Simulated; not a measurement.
# Ti3B4: what the fields show

```xyz
14
Lattice="3.0330 0.0000 0.0000 0.0000 3.2564 0.0000 0.0000 0.0000 13.7200" Properties=species:S:1:pos:R:3 pbc="T T T"
Ti    1.5165    0.0000    2.5414
Ti    0.0000    1.6282    9.4014
Ti    0.0000    1.6282    4.3186
Ti    1.5165    0.0000   11.1786
Ti    0.0000    0.0000    0.0000
Ti    1.5165    1.6282    6.8600
B     1.5165    0.0000    5.0523
B     0.0000    1.6282   11.9123
B     0.0000    1.6282    1.8077
B     1.5165    0.0000    8.6677
B     0.0000    0.0000    5.9775
B     1.5165    1.6282   12.8375
B     1.5165    1.6282    0.8825
B     0.0000    0.0000    7.7425
```

Space group Immm; a cell that goes back to a database of computed crystals (as listed there, or changed since), not necessarily the ambient phase; computed without spin polarisation.

All numbers below come from an electronic-structure code, DFT r2SCAN, scalar-relativistic, plane waves, PAW.

The density is the valence pseudo-density of a PAW calculation; it isn't the true density close to the nuclei.

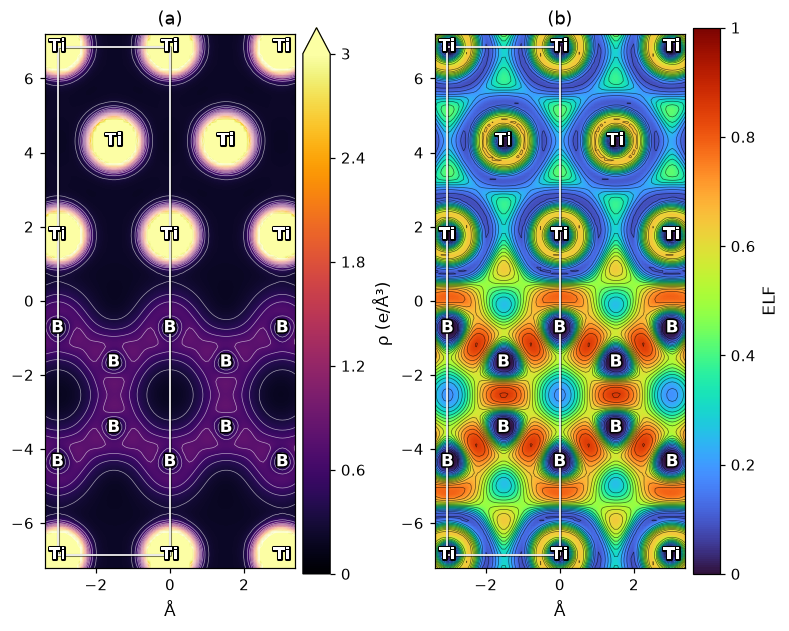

Figure 1. (a) valence pseudo-density; (b) electron localisation function on the (010) plane of the conventional cell.

What do the fields say about this system?

Answer. The plane passes through Ti and B nuclei.
B–B (1.78 Å): ρ is about 0.78 e/Å³ halfway; the ELF peaks at about 0.85 between the atoms.
Ti–B (2.51 Å): the density is about 0.3 e/Å³ at the midpoint; the ELF peaks at about 0.80 in the valence shell of B, 0.8 Å from its nucleus, and is about 0.35 at the midpoint.
Between the atoms the lowest density in this plane is 0.17 e/Å³.
The features right at Ti lie inside the PAW spheres, where the map follows smoothed inner orbitals and isn't to be read closely.

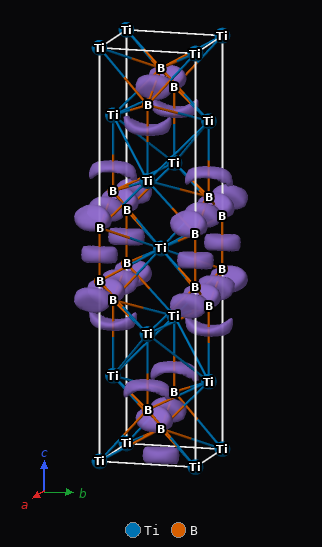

Figure 2. Isosurface of the electron localisation function at 0.75 (purple), seen slightly off an axis. Only the valence region is drawn (cores and ρ < 0.01 e/Å³ removed). Sticks mark near contacts.

Where are the electrons localised?

Answer. At this value the surface marks out ten regions between bonded B–B atoms and four lobes of the valence shell of B pointing towards Ti (polar bonds), counted in one cell of 14 atoms. Any copies at cell faces, edges or corners count once. Profiles from the grid: B–B (1.76 Å): the ELF peaks at about 0.85 between the atoms. Ti–B (2.32 Å): the ELF peaks at about 0.60 in the valence shell of B, 0.8 Å from its nucleus, and is about 0.20 at the midpoint.

How much charge does the calculation move between the atoms?

Answer. Electrons move from Ti towards B. Bader charges: Ti +1.31 to +1.55 and B −1.24 to −0.85 e.

Metal or insulator at this level of theory?

Answer. It is gapless in this calculation (a metal or semimetal).

The r2SCAN single point behind this (7 atoms in its input) needed 5.8 min of wall time on 2 threads of Arm Neoverse V2. Command: `dft run input.yaml --threads 2 --pin off --max-ram 5120MiB --backend cpu --events-out ev --progress --plain --runs-dir out`. The host was shared with other jobs. The program was a development build.
